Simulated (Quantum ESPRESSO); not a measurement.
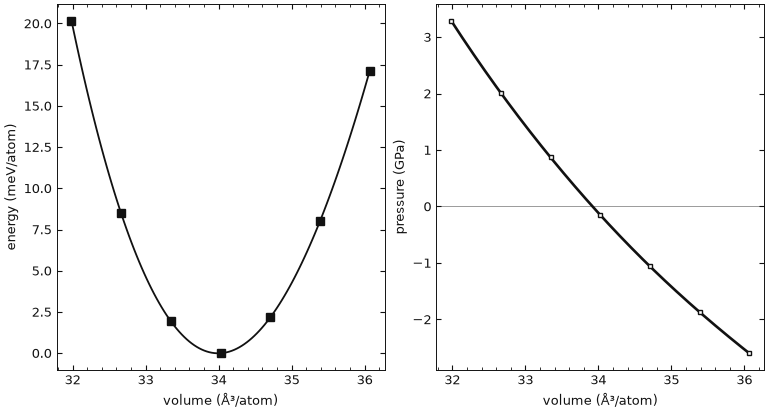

Computed with Quantum ESPRESSO 7.5: plane-wave DFT, no spin polarisation; energies at scaled volumes of the given cell, shape and fractions fixed, counted from the fit's minimum, third-order Birch-Murnaghan fit. Level: PBE.

| setting | value |
| --- | --- |
| k mesh | 6×6×9 |
| occupations | Fermi–Dirac |
| smearing width | 0.05 eV |
| potentials | SSSP 1.3 efficiency PBE |
| wave cutoff | 748.3 eV |
| density cutoff | 5987 eV |

Structure:
```
CELL_PARAMETERS angstrom
3.48860 -3.13258 0.00000
3.48860 3.13258 0.00000
-1.26023 0.00000 3.11355
ATOMIC_POSITIONS crystal
Bi 0.75306 0.75306 0.85738
Bi 0.24694 0.24694 0.14262
```

**Figure.** Energy and pressure against volume for Bi, space group C2/m (No. 12).

A third-order Birch–Murnaghan fit gives V0 = 33.99 Å³/atom, B0 = 48.5 GPa and B′ = 4.7. The energy is 20.16 meV/atom at volume 31.98 Å³/atom and 17.09 meV/atom at 36.07 Å³/atom; the lowest computed point is at volume 34.03 Å³/atom (0.00 meV/atom), and no other minimum shows. The pressure falls from 3.29 GPa at volume 31.98 Å³/atom to −2.60 GPa at 36.07 Å³/atom, and changes sign near 33.93 Å³/atom.

Note: spin-orbit coupling left out, heavy elements; shape and atomic fractions are frozen while scaling, which makes layered, chain and framework solids too stiff.

Time and hardware: the PBE equation of state behind this (2 atoms in its input) needed 19 min of wall time on 2 threads of Arm Neoverse V1. Launch command: `OMP_NUM_THREADS=2 pw.x -in pw.in > pw.out`. The host was shared, so the time is rough.
